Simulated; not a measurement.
# Run report: Al8Ni8H, geometry relaxation (part 3 of 3)

The same run, continued: Al8Ni8H (slab, 17 atoms in the cell); DFT PBE+D3(BJ), scalar-relativistic, plane waves, PAW, no spin polarisation; cutoff 420 eV, 5×7×1 k-mesh, Gaussian smearing of 0.1 eV. The structure derives from an entry of the Crystallography Open Database. The input holds or restrains some coordinates.

Geometry of the input (Å; fractional positions):
```
5.7148  0.0000  0.0000
0.0000  4.0410  0.0000
0.0000  0.0000  25.0615
Al 0.0000  0.5000  0.3392
Al 0.5000  0.5000  0.3392
Ni 0.2500  0.0000  0.3392
Ni 0.7500  0.0000  0.3392
Al 0.0000  0.0000  0.4198
Al 0.5000  0.0000  0.4198
Ni 0.2500  0.5000  0.4198
Ni 0.7500  0.5000  0.4198
Al 0.0000  0.5000  0.5007
Al 0.5000  0.5000  0.5007
Ni 0.2500  0.0000  0.4994
Ni 0.7500  0.0000  0.4994
Al 0.0000  0.0000  0.5850
Al 0.5000  0.0000  0.5850
Ni 0.2500  0.5000  0.5778
Ni 0.7500  0.5000  0.5778
H  0.2500  0.1667  0.6089
```

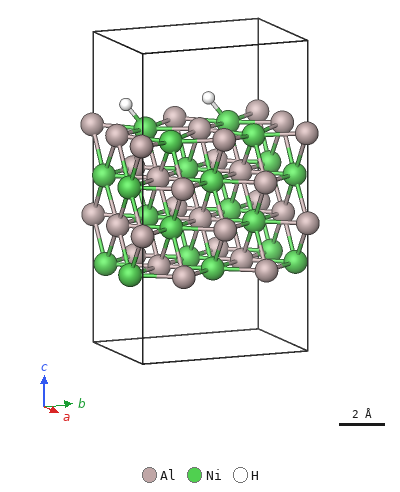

*The geometry at step 5 of the log (ball-and-stick view of the 1 × 2 repeat of the cell, with the vacuum cut short, seen slightly off an axis).*

### The program's output, continued
```
  k-point 0: bands = ["-101.8816", "-101.8791", "-101.8737", "-101.8566", "-101.8303", "-101.5175", "-101.4201", "-101.4158", "-62.5042", "-62.3087", "-62.3073", "-62.3011", "-62.2813", "-62.2771", "-62.2767", "-62.2765", "-62.2699", "-62.2563", "-62.2540", "-62.2410", "-62.2309", "-62.2309", "-62.1201", "-62.0649", "-61.9506", "-61.9413", "-61.9004", "-61.8438", "-61.8270", "-61.8194", "-61.7114", "-61.7064", "-9.3029", "-7.9657", "-6.2063", "-5.1189", "-5.0031", "-4.4649", "-4.1658", "-3.8250", "-3.1968", "-3.0088", "-2.4591", "-2.4235", "-2.2786", "-1.9545", "-1.9168", "-1.8572", "-1.7845", "-1.5972", "-1.5158", "-1.4145", "-1.2783", "-1.2082", "-1.1765", "-1.0600", "-0.8111", "-0.7381", "-0.6722", "-0.6262", "-0.5520", "-0.5467", "-0.5259", "-0.3897", "-0.3228", "-0.2852", "-0.2612", "-0.1982", "-0.1647", "-0.0674", "-0.0625", "0.0797", "0.0863", "0.1056", "0.2245", "0.2546", "0.3577", "0.4170", "0.4673", "0.5148", "0.6753", "0.9240", "1.1285", "1.3597", "1.6214", "2.3015", "2.3151", "3.4556", "3.6422", "4.0252", "4.2734", "4.3191", "4.7519", "5.2992", "5.3481", "5.5332", "5.5765", "5.6068", "5.8580", "6.3293", "6.3536", "6.5191"]
  k-point 1: bands = ["-101.8816", "-101.8791", "-101.8737", "-101.8567", "-101.8303", "-101.5175", "-101.4201", "-101.4158", "-62.5043", "-62.3088", "-62.3073", "-62.3012", "-62.2814", "-62.2771", "-62.2770", "-62.2764", "-62.2699", "-62.2562", "-62.2538", "-62.2410", "-62.2309", "-62.2309", "-62.1201", "-62.0650", "-61.9507", "-61.9413", "-61.9004", "-61.8437", "-61.8269", "-61.8194", "-61.7114", "-61.7064", "-9.1134", "-7.7828", "-6.0468", "-5.0124", "-4.8254", "-4.3983", "-4.0977", "-3.7840", "-3.1765", "-3.1454", "-2.6791", "-2.6213", "-2.5363", "-2.3207", "-1.9536", "-1.9028", "-1.8962", "-1.6194", "-1.3657", "-1.2422", "-1.2374", "-1.1579", "-1.0486", "-0.9163", "-0.8476", "-0.7634", "-0.7395", "-0.5827", "-0.5778", "-0.5615", "-0.5456", "-0.3674", "-0.3597", "-0.3354", "-0.2749", "-0.2694", "-0.1994", "-0.0629", "-0.0426", "0.0009", "0.0804", "0.1048", "0.1280", "0.1849", "0.3677", "0.4066", "0.5187", "0.6134", "0.6186", "0.9159", "1.0480", "1.1731", "1.3567", "2.0911", "2.1031", "2.4762", "3.2556", "4.2157", "4.4604", "4.4643", "4.6206", "4.7755", "5.0260", "5.0664", "5.6553", "5.7657", "5.9882", "6.1796", "6.4931", "6.5303"]
  k-point 2: bands = ["-101.8815", "-101.8791", "-101.8738", "-101.8567", "-101.8303", "-101.5175", "-101.4201", "-101.4158", "-62.5043", "-62.3089", "-62.3073", "-62.3013", "-62.2817", "-62.2775", "-62.2770", "-62.2763", "-62.2699", "-62.2561", "-62.2535", "-62.2410", "-62.2309", "-62.2309", "-62.1201", "-62.0650", "-61.9507", "-61.9413", "-61.9004", "-61.8437", "-61.8269", "-61.8194", "-61.7114", "-61.7064", "-8.5518", "-7.2446", "-5.6163", "-5.0396", "-4.7087", "-4.3150", "-3.9320", "-3.9276", "-3.6205", "-3.1789", "-3.0083", "-3.0063", "-2.5503", "-2.3384", "-2.1866", "-1.8887", "-1.7301", "-1.5873", "-1.2971", "-1.2275", "-1.1307", "-1.0928", "-1.0391", "-0.9544", "-0.8552", "-0.7787", "-0.6669", "-0.6610", "-0.6251", "-0.6126", "-0.6058", "-0.4879", "-0.4345", "-0.3404", "-0.3209", "-0.2776", "-0.2428", "-0.1536", "-0.1534", "-0.1134", "-0.0507", "0.0359", "0.1092", "0.1456", "0.3887", "0.4019", "0.4793", "0.4878", "0.7022", "0.7934", "0.9052", "1.0969", "1.3280", "1.4189", "1.4316", "1.4856", "2.6477", "3.2534", "3.7470", "3.8750", "4.2349", "4.5840", "4.9148", "5.2410", "5.4360", "5.4999", "5.8854", "6.2578", "6.9222", "7.0762"]
  k-point 11: bands = ["-101.8815", "-101.8790", "-101.8738", "-101.8567", "-101.8303", "-101.5175", "-101.4199", "-101.4160", "-62.5044", "-62.3090", "-62.3030", "-62.3013", "-62.2819", "-62.2777", "-62.2764", "-62.2742", "-62.2725", "-62.2560", "-62.2532", "-62.2454", "-62.2309", "-62.2305", "-62.1200", "-62.0651", "-61.9507", "-61.9415", "-61.9008", "-61.8354", "-61.8277", "-61.8269", "-61.7112", "-61.7065", "-6.9654", "-6.1740", "-5.8789", "-5.7330", "-5.1732", "-5.0350", "-4.7269", "-4.2691", "-3.9124", "-3.3710", "-2.9502", "-2.6867", "-2.3904", "-1.8720", "-1.7553", "-1.6648", "-1.5041", "-1.3322", "-1.2484", "-1.1741", "-1.1033", "-1.0706", "-1.0264", "-0.9722", "-0.9162", "-0.8802", "-0.8063", "-0.7721", "-0.7458", "-0.6880", "-0.6569", "-0.6331", "-0.5747", "-0.5382", "-0.5140", "-0.4923", "-0.4366", "-0.4072", "-0.3614", "-0.3025", "-0.2660", "-0.2353", "-0.2023", "-0.1318", "-0.0954", "-0.0162", "0.0392", "0.0694", "0.3304", "0.7665", "0.9007", "1.0860", "1.4612", "1.8649", "2.1694", "2.4077", "2.9764", "3.6688", "3.9500", "4.3669", "4.4012", "4.8071", "5.1444", "5.4312", "5.5923", "5.8996", "6.1214", "6.4934", "6.8562", "7.0345"]
--- Relaxed structure (7 steps of the walk, 7 accepted, 0 SCFs on fresh bases) ---
  F+E_penalty+E_count = -51044.97614940 eV   max|allowed force component| = 2.391e-2 eV/Å
  atoms:
    - { symbol: Al, position: [0.0, 0.5, 0.3391655233] }
    - { symbol: Al, position: [0.5, 0.5, 0.3391655233] }
    - { symbol: Ni, position: [0.25, 0.0, 0.3391655233] }
    - { symbol: Ni, position: [0.7500000000000001, 0.0, 0.3391655233] }
    - { symbol: Al, position: [0.0, 0.0, 0.41978729020000005] }
    - { symbol: Al, position: [0.5, 0.0, 0.41978729020000005] }
    - { symbol: Ni, position: [0.25, 0.5, 0.41978729020000005] }
    - { symbol: Ni, position: [0.7500000000000001, 0.5, 0.41978729020000005] }
    - { symbol: Al, position: [0.000759241581316553, 0.48964834660909073, 0.5004902836398687] }
    - { symbol: Al, position: [0.4992407584186835, 0.48964834660909073, 0.5004902836398687] }
    - { symbol: Ni, position: [0.25, -0.016727935617226783, 0.5010205357331129] }
    - { symbol: Ni, position: [0.7500000000000001, -0.007632649298635371, 0.4994802089403514] }
    - { symbol: Al, position: [-0.0014570894180978783, -0.005175008784819293, 0.5845616468632476] }
    - { symbol: Al, position: [0.5014570894180977, -0.005175008784819293, 0.5845616468632476] }
    - { symbol: Ni, position: [0.25, 0.4903619365576675, 0.5792656608655599] }
    - { symbol: Ni, position: [0.7500000000000001, 0.4983402139759984, 0.577424190127978] }
    - { symbol: H, position: [0.25, 0.2490872927202623, 0.6279552978981598] }
```

### Trajectory as extended XYZ (Å, eV, eV/Å), 6 of the 7 frames kept, from step=1 to step=7
```
17
Lattice="5.7148 0.0000 0.0000 0.0000 4.0410 0.0000 0.0000 0.0000 25.0615" Properties=species:S:1:pos:R:3:forces:R:3 step=1 energy=-51044.54212
Al    0.0000    2.0205    8.5000    0.0039  -0.0041  -0.6102
Al    2.8574    2.0205    8.5000   -0.0039  -0.0041  -0.6102
Ni    1.4287    0.0000    8.5000    0.0000   0.0306   0.5385
Ni    4.2861    0.0000    8.5000    0.0000  -0.0216   0.5500
Al    0.0000    0.0000   10.5205   -0.0009   0.0046  -0.3768
Al    2.8574    0.0000   10.5205    0.0009   0.0046  -0.3768
Ni    1.4287    2.0205   10.5205    0.0000   0.0147   0.3617
Ni    4.2861    2.0205   10.5205    0.0000   0.0476   0.4331
Al    0.0000    2.0205   12.5490    0.0154  -0.0047  -0.0728
Al    2.8574    2.0205   12.5490   -0.0154  -0.0047  -0.0728
Ni    1.4287    0.0000   12.5152    0.0000  -0.2037  -0.1194
Ni    4.2861    0.0000   12.5152    0.0000   0.0658   0.0593
Al    0.0000    0.0000   14.6610   -1.0374  -0.4530  -0.5312
Al    2.8574    0.0000   14.6610    1.0374  -0.4530  -0.5312
Ni    1.4287    2.0205   14.4797    0.0000   0.1245  -0.1071
Ni    4.2861    2.0205   14.4797    0.0000   0.0891   0.0211
H     1.4287    0.6735   15.2610    0.0000   0.7672   1.4457
17
Lattice="5.7148 0.0000 0.0000 0.0000 4.0410 0.0000 0.0000 0.0000 25.0615" Properties=species:S:1:pos:R:3:forces:R:3 step=2 energy=-51044.81060
Al    0.0000    2.0205    8.5000    0.0117  -0.0066  -0.6121
Al    2.8574    2.0205    8.5000   -0.0117  -0.0066  -0.6121
Ni    1.4287    0.0000    8.5000    0.0000   0.0340   0.5390
Ni    4.2861    0.0000    8.5000    0.0000  -0.0214   0.5481
Al    0.0000    0.0000   10.5205    0.0026  -0.0036  -0.3810
Al    2.8574    0.0000   10.5205   -0.0026  -0.0036  -0.3810
Ni    1.4287    2.0205   10.5205    0.0000   0.0263   0.3687
Ni    4.2861    2.0205   10.5205    0.0000   0.0480   0.4327
Al    0.0028    2.0123   12.5496    0.0115  -0.0109  -0.0443
Al    2.8546    2.0123   12.5496   -0.0115  -0.0109  -0.0443
Ni    1.4287   -0.0153   12.5122    0.0000  -0.1411   0.0645
Ni    4.2861   -0.0038   12.5152    0.0000   0.0386   0.0253
Al   -0.0137   -0.0043   14.6586   -0.3823  -0.2139  -0.3382
Al    2.8711   -0.0043   14.6586    0.3823  -0.2139  -0.3382
Ni    1.4287    2.0153   14.4958    0.0000  -0.0696  -0.0153
Ni    4.2861    2.0201   14.4791    0.0000   0.0729  -0.0075
H     1.4287    0.7431   15.4384    0.0000   0.4822   0.7953
17
Lattice="5.7148 0.0000 0.0000 0.0000 4.0410 0.0000 0.0000 0.0000 25.0615" Properties=species:S:1:pos:R:3:forces:R:3 step=3 energy=-51044.92875
Al    0.0000    2.0205    8.5000    0.0168  -0.0110  -0.6147
Al    2.8574    2.0205    8.5000   -0.0168  -0.0110  -0.6147
Ni    1.4287    0.0000    8.5000    0.0000   0.0343   0.5338
Ni    4.2861    0.0000    8.5000    0.0000  -0.0184   0.5469
Al    0.0000    0.0000   10.5205    0.0305  -0.0218  -0.3387
Al    2.8574    0.0000   10.5205   -0.0305  -0.0218  -0.3387
Ni    1.4287    2.0205   10.5205    0.0000   0.0526   0.3606
Ni    4.2861    2.0205   10.5205    0.0000   0.0410   0.4444
Al    0.0098    1.9951   12.5466   -0.0394  -0.0085   0.0168
Al    2.8476    1.9951   12.5466    0.0394  -0.0085   0.0168
Ni    1.4287   -0.0524   12.5425    0.0000   0.0178  -0.0735
Ni    4.2861   -0.0055   12.5176    0.0000  -0.0536   0.0164
Al    0.0157   -0.0052   14.6384   -0.4064  -0.1622  -0.0760
Al    2.8417   -0.0052   14.6384    0.4064  -0.1622  -0.0760
Ni    1.4287    1.9863   14.5291    0.0000   0.0116  -0.0672
Ni    4.2861    2.0293   14.4715    0.0000   0.0186   0.0013
H     1.4287    0.8269   15.6200    0.0000   0.3029   0.2625
17
Lattice="5.7148 0.0000 0.0000 0.0000 4.0410 0.0000 0.0000 0.0000 25.0615" Properties=species:S:1:pos:R:3:forces:R:3 step=5 energy=-51044.96423
Al    0.0000    2.0205    8.5000    0.0289  -0.0147  -0.6074
Al    2.8574    2.0205    8.5000   -0.0289  -0.0147  -0.6074
Ni    1.4287    0.0000    8.5000    0.0000   0.0339   0.5271
Ni    4.2861    0.0000    8.5000    0.0000  -0.0086   0.5328
Al    0.0000    0.0000   10.5205    0.0703  -0.0509  -0.3017
Al    2.8574    0.0000   10.5205   -0.0703  -0.0509  -0.3017
Ni    1.4287    2.0205   10.5205    0.0000   0.0494   0.3846
Ni    4.2861    2.0205   10.5205    0.0000   0.0360   0.4292
Al    0.0071    1.9712   12.5465    0.0469  -0.0143   0.0327
Al    2.8503    1.9712   12.5465   -0.0469  -0.0143   0.0327
Ni    1.4287   -0.0739   12.5669    0.0000  -0.0181  -0.0487
Ni    4.2861   -0.0400   12.5169    0.0000   0.0102   0.0116
Al   -0.0123   -0.0449   14.6498    0.0180   0.0280   0.0320
Al    2.8698   -0.0449   14.6498   -0.0180   0.0280   0.0320
Ni    1.4287    1.9536   14.5631    0.0000   0.1993  -0.4823
Ni    4.2861    1.9916   14.4605    0.0000  -0.0156   0.0839
H     1.4287    0.9926   15.7444    0.0000  -0.1830   0.2494
17
Lattice="5.7148 0.0000 0.0000 0.0000 4.0410 0.0000 0.0000 0.0000 25.0615" Properties=species:S:1:pos:R:3:forces:R:3 step=6 energy=-51044.97612
Al    0.0000    2.0205    8.5000    0.0280  -0.0135  -0.6087
Al    2.8574    2.0205    8.5000   -0.0280  -0.0135  -0.6087
Ni    1.4287    0.0000    8.5000    0.0000   0.0345   0.5195
Ni    4.2861    0.0000    8.5000    0.0000  -0.0117   0.5366
Al    0.0000    0.0000   10.5205    0.0580  -0.0419  -0.3199
Al    2.8574    0.0000   10.5205   -0.0580  -0.0419  -0.3199
Ni    1.4287    2.0205   10.5205    0.0000   0.0475   0.3718
Ni    4.2861    2.0205   10.5205    0.0000   0.0352   0.4146
Al    0.0043    1.9787   12.5430   -0.0024  -0.0075  -0.0010
Al    2.8531    1.9787   12.5430    0.0024  -0.0075  -0.0010
Ni    1.4287   -0.0676   12.5563    0.0000   0.0187   0.0180
Ni    4.2861   -0.0308   12.5177    0.0000   0.0100   0.0050
Al   -0.0083   -0.0209   14.6500   -0.0048   0.0096   0.0034
Al    2.8657   -0.0209   14.6500    0.0048   0.0096   0.0034
Ni    1.4287    1.9816   14.5173    0.0000  -0.0177   0.0199
Ni    4.2861    2.0138   14.4711    0.0000  -0.0133  -0.0073
H     1.4287    1.0066   15.7375    0.0000   0.0011  -0.0241
17
Lattice="5.7148 0.0000 0.0000 0.0000 4.0410 0.0000 0.0000 0.0000 25.0615" Properties=species:S:1:pos:R:3:forces:R:3 step=7 energy=-51044.97615
Al    0.0000    2.0205    8.5000    0.0277  -0.0135  -0.6088
Al    2.8574    2.0205    8.5000   -0.0277  -0.0135  -0.6088
Ni    1.4287    0.0000    8.5000    0.0000   0.0345   0.5187
Ni    4.2861    0.0000    8.5000    0.0000  -0.0117   0.5371
Al    0.0000    0.0000   10.5205    0.0575  -0.0420  -0.3202
Al    2.8574    0.0000   10.5205   -0.0575  -0.0420  -0.3202
Ni    1.4287    2.0205   10.5205    0.0000   0.0477   0.3713
Ni    4.2861    2.0205   10.5205    0.0000   0.0352   0.4147
Al    0.0043    1.9787   12.5430   -0.0027  -0.0069  -0.0007
Al    2.8531    1.9787   12.5430    0.0027  -0.0069  -0.0007
Ni    1.4287   -0.0676   12.5563    0.0000   0.0178   0.0189
Ni    4.2861   -0.0308   12.5177    0.0000   0.0091   0.0055
Al   -0.0083   -0.0209   14.6500   -0.0050   0.0090   0.0032
Al    2.8657   -0.0209   14.6500    0.0050   0.0090   0.0032
Ni    1.4287    1.9816   14.5173    0.0000  -0.0156   0.0195
Ni    4.2861    2.0138   14.4711    0.0000  -0.0111  -0.0090
H     1.4287    1.0066   15.7375    0.0000   0.0009  -0.0239
```

### Key numbers

```csv
quantity,value
outcome,converged under the restraints of the input
electrons treated,169
free energy,−51044.9761 eV
"work function, top face",4.62 eV
"work function, bottom face",4.93 eV
Fermi energy,1.478 eV
gap on the k-point mesh,none (metallic)
final volume,578.76 Å³
work function (upper face),4.62 eV
"largest force (length of the vector) at the end, held atoms and coordinates included",0.610 eV/Å
hardware,"2 threads of Arm Neoverse V1, 24 GiB of memory available, shared host"
wall time,7.9 min (CPU time 15 min)
peak memory,1.3 GiB
```

### Notes

Warnings of the run: the exchange-correlation potential is rough where the density is thin. The run has no spin polarisation, so a magnetic state may lie lower.
